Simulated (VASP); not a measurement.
**Single-point calculation of TaRu53 (part 2 of 6)**

TaRu53 (defect cell, 54 atoms in the cell); Kohn-Sham DFT of a periodic cell, PBEsol, VASP PAW PBE potentials, recommended, no spin polarisation (VASP 6.6.1); cutoff 400 eV, 3×3×2 k-mesh, methfessel-paxton of 0.1 eV. The structure derives from an entry of the Crystallography Open Database. It belongs to a series of runs on one base structure; here: grid = ENCUT=400 dk=0.35 cell=3x3x3 ISMEAR=1 SIGMA=0.1 LREAL=Auto EDIFF=1e-06. The settings are looser than a standard set-up, so the numbers are not reference values.

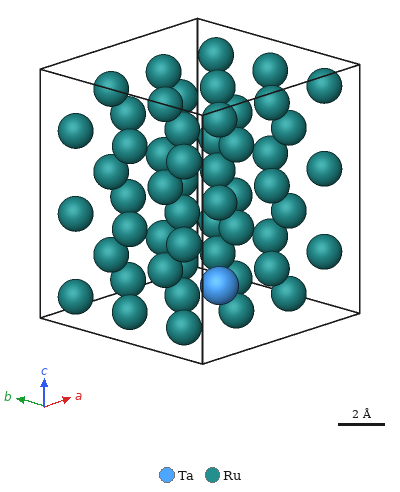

The input geometry (spheres-only view of the cell of the calculation, seen at an oblique angle).

## Parts of OUTCAR, continued
```
    264       9.6292      2.00000
    265       9.7439      2.00000
    266       9.7439      2.00000
    267       9.7546      2.00000
    268       9.7640      2.00000
    269       9.7640      2.00000
    270       9.7716      2.00000
    271       9.7899      2.00000
    272       9.7976      2.00000
    273       9.7976      2.00000
    274       9.8046      2.00000
    275       9.8417      2.00000
    276       9.8447      2.00000
    277       9.8604      2.00000
    278       9.8604      2.00000
    279       9.8613      2.00000
    280       9.8856      2.00000
    281       9.9265      2.00000
    282       9.9281      2.00000
    283       9.9281      2.00000
    284       9.9333      2.00000
    285       9.9374      2.00000
    286       9.9374      2.00000
    287      10.0210      2.00000
    288      10.0210      2.00000
    289      10.0448      2.00000
    290      10.0448      2.00000
    291      10.1668      2.00000
    292      10.1668      2.00000
    293      10.2220      2.00000
    294      10.2363      2.00000
    295      10.2363      2.00000
    296      10.5178      2.00000
    297      10.5178      2.00000
    298      10.5198      2.00000
    299      10.5386      2.00000
    300      10.5468      2.00000
    301      10.5468      2.00000
    302      10.6070      2.00000
    303      10.6070      2.00000
    304      10.6120      2.00000
    305      10.6139      2.00000
    306      10.6167      2.00000
    307      10.6167      2.00000
    308      10.6248      2.00000
    309      10.6248      2.00000
    310      10.6273      2.00000
    311      10.6402      2.00000
    312      10.6402      2.00000
    313      10.6406      2.00000
    314      10.6424      2.00000
    315      10.6453      2.00000
    316      10.6453      2.00000
    317      10.6484      2.00000
    318      10.6498      2.00000
    319      10.6631      2.00000
    320      10.6631      2.00000
    321      10.6808      2.00000
    322      10.6808      2.00000
    323      10.7362      2.00000
    324      10.7362      2.00000
    325      10.7765      2.00000
    326      10.7765      2.00000
    327      10.7931      2.00000
    328      10.7999      2.00000
    329      10.7999      2.00000
    330      10.8482      2.00000
    331      10.9479      2.00000
    332      10.9867      2.00000
    333      10.9867      2.00000
    334      11.1548      2.00000
    335      11.1889      2.00000
    336      11.2885      2.00000
    337      11.2885      2.00000
    338      11.3556      2.00000
    339      11.3556      2.00000
    340      11.3600      2.00000
    341      11.3600      2.00000
    342      11.5876      2.00000
    343      11.5876      2.00000
    344      11.9415      2.00000
    345      11.9478      2.00000
    346      11.9478      2.00000
    347      11.9515      2.00000
    348      11.9626      2.00000
    349      11.9626      2.00000
    350      11.9937      2.00000
    351      11.9958      2.00000
    352      11.9958      2.00000
    353      12.0144      2.00000
    354      12.0144      2.00000
    355      12.0458      2.00000
    356      12.2232      2.00000
    357      12.2232      2.00000
    358      12.2304      2.00000
    359      12.2304      2.00000
    360      12.2900      2.00004
    361      12.2924      2.00005
    362      12.2942      2.00006
    363      12.2942      2.00006
    364      12.2957      2.00006
    365      12.2987      2.00008
    366      12.3062      2.00012
    367      12.3062      2.00012
    368      12.3749      2.00366
    369      12.3749      2.00366
    370      12.3787      2.00429
    371      12.3787      2.00429
    372      12.4451      2.03771
    373      12.4451      2.03771
    374      12.6284      0.76511
    375      12.6284      0.76511
    376      12.8056     -0.02103
    377      12.8155     -0.01540
    378      12.8155     -0.01540
    379      12.8177     -0.01435
    380      12.8701     -0.00178
    381      12.8701     -0.00178
    382      13.1512     -0.00000
    383      13.1570     -0.00000
    384      13.1571     -0.00000
    385      13.1599     -0.00000
    386      13.1692     -0.00000
    387      13.1698     -0.00000
    388      13.1708     -0.00000

 k-point     2 :       0.3333    0.0000    0.0000
  band No.  band energies     occupation
      1     -30.9144      2.00000
      2     -30.8766      2.00000
      3     -30.8741      2.00000
      4     -30.8094      2.00000
      5     -30.8081      2.00000
      6     -30.8061      2.00000
      7     -30.8055      2.00000
      8     -30.8007      2.00000
      9     -30.7767      2.00000
     10     -30.7758      2.00000
     11     -30.7738      2.00000
     12     -30.7709      2.00000
     13     -30.7651      2.00000
     14     -30.7536      2.00000
     15     -30.7281      2.00000
     16     -30.7215      2.00000
     17     -30.7210      2.00000
     18     -30.7082      2.00000
     19     -30.7074      2.00000
     20     -30.7046      2.00000
     21     -30.7038      2.00000
     22     -30.7011      2.00000
     23     -30.6976      2.00000
     24     -30.6916      2.00000
     25     -30.6895      2.00000
     26     -30.6885      2.00000
     27     -30.6852      2.00000
     28     -30.6750      2.00000
     29     -30.6735      2.00000
     30     -30.6731      2.00000
     31     -30.6704      2.00000
     32     -30.6701      2.00000
     33     -30.6663      2.00000
     34     -30.6579      2.00000
     35     -30.6248      2.00000
     36     -30.6084      2.00000
     37     -30.5900      2.00000
     38     -30.5443      2.00000
     39     -30.5359      2.00000
     40     -30.5279      2.00000
     41     -30.5251      2.00000
     42     -30.5230      2.00000
     43     -30.5193      2.00000
     44     -30.5116      2.00000
     45     -30.5109      2.00000
     46     -30.5057      2.00000
     47     -30.4882      2.00000
     48     -30.4736      2.00000
     49     -30.4611      2.00000
     50     -30.4593      2.00000
     51     -30.4505      2.00000
     52     -30.4429      2.00000
     53     -30.4330      2.00000
     54     -30.4292      2.00000
     55     -30.4286      2.00000
     56     -30.4030      2.00000
     57     -30.3874      2.00000
     58     -30.3806      2.00000
     59     -30.3783      2.00000
     60     -30.3686      2.00000
     61     -30.3529      2.00000
     62     -30.3472      2.00000
     63     -30.3362      2.00000
     64     -30.3353      2.00000
     65     -30.3033      2.00000
     66     -30.3003      2.00000
     67     -30.2967      2.00000
     68     -30.2904      2.00000
     69     -30.2904      2.00000
     70     -30.2771      2.00000
     71     -30.2732      2.00000
     72     -30.2685      2.00000
     73     -30.2682      2.00000
     74     -30.2554      2.00000
     75     -30.2544      2.00000
     76     -30.2470      2.00000
     77     -30.2405      2.00000
     78     -30.2346      2.00000
     79     -30.2294      2.00000
     80     -30.2239      2.00000
     81     -30.2122      2.00000
     82     -30.2072      2.00000
     83     -30.2001      2.00000
     84     -30.1983      2.00000
     85     -30.1912      2.00000
     86     -30.1873      2.00000
     87     -30.1861      2.00000
     88     -30.1792      2.00000
     89     -30.1789      2.00000
     90     -30.1781      2.00000
     91     -30.1719      2.00000
     92     -30.1707      2.00000
     93     -30.1684      2.00000
     94     -30.1600      2.00000
     95     -30.1600      2.00000
     96     -30.1590      2.00000
     97     -30.1497      2.00000
     98     -30.1463      2.00000
     99     -30.1416      2.00000
    100     -30.1388      2.00000
    101     -30.1307      2.00000
    102     -30.1289      2.00000
    103     -30.1257      2.00000
    104     -30.1153      2.00000
    105     -30.1152      2.00000
    106     -30.1100      2.00000
    107     -30.1080      2.00000
    108     -30.1010      2.00000
    109     -30.0997      2.00000
    110     -30.0919      2.00000
    111     -30.0874      2.00000
    112     -30.0871      2.00000
    113     -30.0834      2.00000
    114     -30.0832      2.00000
    115     -30.0758      2.00000
    116     -30.0694      2.00000
    117     -30.0570      2.00000
    118     -30.0553      2.00000
    119     -30.0526      2.00000
    120     -30.0485      2.00000
    121     -30.0423      2.00000
    122     -30.0405      2.00000
    123     -30.0396      2.00000
    124     -30.0388      2.00000
    125     -30.0365      2.00000
    126     -30.0355      2.00000
    127     -30.0211      2.00000
    128     -30.0204      2.00000
    129     -30.0194      2.00000
    130     -30.0189      2.00000
    131     -30.0071      2.00000
    132     -30.0032      2.00000
    133     -29.9978      2.00000
    134     -29.9961      2.00000
    135     -29.9884      2.00000
    136     -29.9845      2.00000
    137     -29.9829      2.00000
    138     -29.9813      2.00000
    139     -29.9800      2.00000
    140     -29.9763      2.00000
    141     -29.9739      2.00000
    142     -29.9732      2.00000
    143     -29.9672      2.00000
    144     -29.9631      2.00000
    145     -29.9628      2.00000
    146     -29.9608      2.00000
    147     -29.9565      2.00000
    148     -29.9480      2.00000
    149     -29.9472      2.00000
    150     -29.9429      2.00000
    151     -29.9310      2.00000
    152     -29.9263      2.00000
    153     -29.9221      2.00000
    154     -29.9105      2.00000
    155     -29.9098      2.00000
    156     -29.8932      2.00000
    157     -29.8824      2.00000
    158     -29.8630      2.00000
    159     -29.8274      2.00000
    160     -21.3338      2.00000
    161     -21.3192      2.00000
    162     -21.3186      2.00000
    163       4.9745      2.00000
    164       6.0116      2.00000
    165       6.0615      2.00000
    166       6.1027      2.00000
    167       6.3235      2.00000
    168       6.3251      2.00000
    169       6.5005      2.00000
    170       6.6861      2.00000
    171       6.7011      2.00000
    172       6.7044      2.00000
    173       6.7053      2.00000
    174       6.7176      2.00000
    175       6.7378      2.00000
    176       6.7505      2.00000
    177       6.8841      2.00000
    178       6.8931      2.00000
    179       6.9442      2.00000
    180       6.9648      2.00000
    181       6.9898      2.00000
    182       6.9915      2.00000
    183       7.0300      2.00000
    184       7.0526      2.00000
    185       7.0581      2.00000
    186       7.0656      2.00000
    187       7.0661      2.00000
    188       7.0785      2.00000
    189       7.1216      2.00000
    190       7.1232      2.00000
    191       7.1549      2.00000
    192       7.1601      2.00000
    193       7.1635      2.00000
    194       7.1750      2.00000
    195       7.2028      2.00000
    196       7.2226      2.00000
    197       7.2516      2.00000
    198       7.4001      2.00000
    199       7.4011      2.00000
    200       7.4087      2.00000
    201       7.4162      2.00000
    202       7.4389      2.00000
    203       7.4403      2.00000
    204       7.4834      2.00000
    205       7.4885      2.00000
    206       7.5029      2.00000
    207       7.5109      2.00000
    208       7.6663      2.00000
    209       7.6701      2.00000
    210       7.7629      2.00000
    211       7.7789      2.00000
    212       7.8820      2.00000
    213       7.8854      2.00000
    214       7.8914      2.00000
    215       7.8928      2.00000
    216       7.9257      2.00000
    217       7.9271      2.00000
    218       7.9311      2.00000
    219       7.9366      2.00000
    220       8.0356      2.00000
    221       8.0387      2.00000
    222       8.0402      2.00000
    223       8.0479      2.00000
    224       8.0492      2.00000
    225       8.0516      2.00000
    226       8.0598      2.00000
    227       8.0661      2.00000
    228       8.1309      2.00000
    229       8.1314      2.00000
    230       8.1611      2.00000
    231       8.1660      2.00000
    232       8.1835      2.00000
    233       8.1841      2.00000
    234       8.2269      2.00000
    235       8.2341      2.00000
    236       8.3704      2.00000
    237       8.3726      2.00000
    238       8.4405      2.00000
    239       8.4409      2.00000
    240       8.5052      2.00000
    241       8.5231      2.00000
    242       8.6864      2.00000
    243       8.6998      2.00000
    244       8.9046      2.00000
    245       8.9075      2.00000
    246       8.9180      2.00000
    247       8.9233      2.00000
    248       8.9320      2.00000
    249       8.9328      2.00000
    250       8.9401      2.00000
    251       8.9442      2.00000
    252       8.9829      2.00000
    253       9.1722      2.00000
    254       9.1838      2.00000
    255       9.1847      2.00000
    256       9.1888      2.00000
    257       9.2151      2.00000
    258       9.2201      2.00000
    259       9.2214      2.00000
    260       9.2936      2.00000
    261       9.2964      2.00000
    262       9.4236      2.00000
    263       9.4310      2.00000
    264       9.4375      2.00000
    265       9.4639      2.00000
    266       9.4640      2.00000
    267       9.4749      2.00000
    268       9.4785      2.00000
    269       9.5072      2.00000
    270       9.5190      2.00000
    271       9.5357      2.00000
    272       9.5529      2.00000
    273       9.5760      2.00000
    274       9.5795      2.00000
    275       9.5850      2.00000
    276       9.5972      2.00000
    277       9.6042      2.00000
    278       9.6158      2.00000
    279       9.6492      2.00000
    280       9.6694      2.00000
    281       9.6698      2.00000
    282       9.6916      2.00000
    283       9.7064      2.00000
    284       9.7404      2.00000
    285       9.7837      2.00000
    286       9.8764      2.00000
    287       9.8885      2.00000
    288       9.9674      2.00000
    289       9.9804      2.00000
    290       9.9980      2.00000
    291      10.0086      2.00000
    292      10.0349      2.00000
    293      10.0438      2.00000
    294      10.2288      2.00000
    295      10.2763      2.00000
    296      10.2783      2.00000
    297      10.3153      2.00000
    298      10.3200      2.00000
    299      10.3944      2.00000
    300      10.4314      2.00000
    301      10.4421      2.00000
    302      10.4525      2.00000
    303      10.4588      2.00000
    304      10.4678      2.00000
    305      10.4701      2.00000
    306      10.5008      2.00000
    307      10.5091      2.00000
    308      10.5402      2.00000
    309      10.5427      2.00000
    310      10.5579      2.00000
    311      10.5653      2.00000
    312      10.5713      2.00000
    313      10.5998      2.00000
    314      10.6013      2.00000
    315      10.6074      2.00000
    316      10.6367      2.00000
    317      10.6437      2.00000
    318      10.6582      2.00000
    319      10.7055      2.00000
    320      10.7181      2.00000
    321      10.7223      2.00000
    322      10.7228      2.00000
    323      10.7405      2.00000
    324      10.7809      2.00000
    325      10.8025      2.00000
    326      10.8049      2.00000
    327      10.8179      2.00000
    328      10.8608      2.00000
    329      10.8840      2.00000
    330      10.9357      2.00000
    331      10.9812      2.00000
    332      11.0208      2.00000
    333      11.0446      2.00000
    334      11.0792      2.00000
    335      11.0831      2.00000
    336      11.0920      2.00000
    337      11.1053      2.00000
    338      11.1510      2.00000
    339      11.1625      2.00000
    340      11.1863      2.00000
    341      11.2456      2.00000
    342      11.2592      2.00000
    343      11.2745      2.00000
    344      11.3246      2.00000
    345      11.3429      2.00000
    346      11.4053      2.00000
    347      11.4096      2.00000
    348      11.4106      2.00000
    349      11.4950      2.00000
    350      11.5041      2.00000
    351      11.5476      2.00000
    352      11.5637      2.00000
    353      11.7055      2.00000
    354      11.8542      2.00000
    355      11.8691      2.00000
    356      11.8734      2.00000
    357      11.8923      2.00000
    358      11.9088      2.00000
    359      11.9302      2.00000
    360      11.9373      2.00000
    361      11.9421      2.00000
    362      11.9580      2.00000
    363      12.0416      2.00000
    364      12.0483      2.00000
    365      12.1067      2.00000
    366      12.3026      2.00010
    367      12.3060      2.00012
    368      12.3195      2.00025
    369      12.3343      2.00055
    370      12.3346      2.00055
    371      12.3493      2.00115
    372      12.3980      2.00910
    373      12.4132      2.01541
    374      12.4438      2.03658
    375      12.4758      2.06455
    376      12.5102      2.05788
    377      12.5355      1.97424
    378      12.5534      1.84905
    379      12.5642      1.74211
    380      12.6289      0.75717
    381      12.6748      0.15593
    382      12.7956     -0.02795
    383      12.8857     -0.00085
    384      12.9221     -0.00012
    385      12.9853     -0.00000
    386      13.1002     -0.00000
    387      13.1077     -0.00000
    388      13.1261     -0.00000

 k-point     3 :       0.3333    0.3333    0.0000
  band No.  band energies     occupation
      1     -30.8660      2.00000
      2     -30.8653      2.00000
      3     -30.8644      2.00000
      4     -30.8617      2.00000
      5     -30.8613      2.00000
      6     -30.8612      2.00000
      7     -30.8524      2.00000
      8     -30.8369      2.00000
      9     -30.8195      2.00000
     10     -30.7700      2.00000
     11     -30.7646      2.00000
     12     -30.7637      2.00000
     13     -30.7589      2.00000
     14     -30.7580      2.00000
     15     -30.7529      2.00000
     16     -30.7444      2.00000
     17     -30.7442      2.00000
     18     -30.7441      2.00000
     19     -30.7410      2.00000
     20     -30.7387      2.00000
     21     -30.7325      2.00000
     22     -30.7247      2.00000
     23     -30.7095      2.00000
     24     -30.7038      2.00000
     25     -30.6710      2.00000
     26     -30.6705      2.00000
     27     -30.6589      2.00000
     28     -30.6587      2.00000
     29     -30.6563      2.00000
     30     -30.6550      2.00000
     31     -30.6501      2.00000
     32     -30.6486      2.00000
     33     -30.6436      2.00000
     34     -30.6416      2.00000
     35     -30.6243      2.00000
     36     -30.5945      2.00000
     37     -30.5808      2.00000
     38     -30.5754      2.00000
     39     -30.5647      2.00000
     40     -30.5587      2.00000
     41     -30.5474      2.00000
     42     -30.5439      2.00000
     43     -30.5410      2.00000
     44     -30.5373      2.00000
     45     -30.5136      2.00000
     46     -30.4971      2.00000
     47     -30.4682      2.00000
     48     -30.4678      2.00000
     49     -30.4442      2.00000
     50     -30.4361      2.00000
     51     -30.4165      2.00000
     52     -30.3402      2.00000
     53     -30.3375      2.00000
     54     -30.3365      2.00000
     55     -30.3259      2.00000
     56     -30.3242      2.00000
     57     -30.3236      2.00000
     58     -30.3228      2.00000
     59     -30.3185      2.00000
     60     -30.3165      2.00000
```

Time and hardware: the PBEsol single point behind this (54 atoms in its input) took 21 min of wall time on 4 MPI ranks of Intel Xeon Platinum 8488C (Sapphire Rapids). The command was `mpirun -np 4 vasp_std > vasp.out`. The host was shared with other jobs, which can slow a run.
